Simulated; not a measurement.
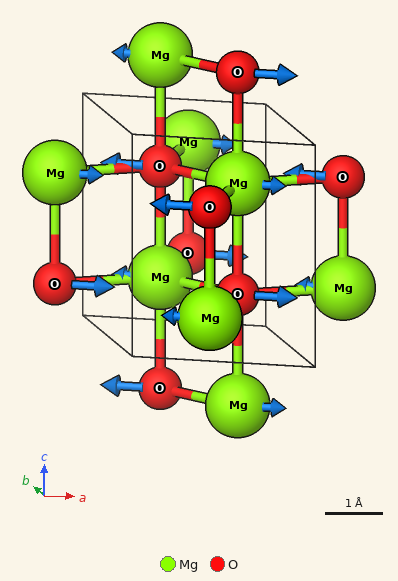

One vibrational mode of crystalline MgO relaxed at 18 GPa at the zone centre. The blue arrows are the displacements of the atoms (eigenvector over the root of the mass), of arbitrary overall length and sign. A ball-and-stick model of the cell of the calculation, seen slightly off an axis.

Level of theory: DFT PBEsol, scalar-relativistic, plane waves, PAW. Set-up: plane-wave cutoff 420 eV; k-point mesh 12 × 12 × 6; occupations fixed; target pressure 18 GPa; no spin polarisation.

Frequencies are those without the non-analytic (LO–TO) term.

Give the symmetry, activity and frequency of this mode.

This is the E₂g mode (doubly degenerate; one member of the set is drawn) at 75.4 meV, optical level 5 of 6, counted from below, Raman-active by symmetry. All motion is along a; atoms of one kind move against one another, with no net shift of any sublattice; it stretches short Mg–O bonds (1.94 Å); the kinetic energy is shared as O 69 %, Mg 31 %.

Timing: the PBEsol phonon run behind this took 3.5 min of wall time on one thread of Arm Neoverse V1, with a peak memory of 1.1 GiB. The host was shared with other jobs. The program was a development build.
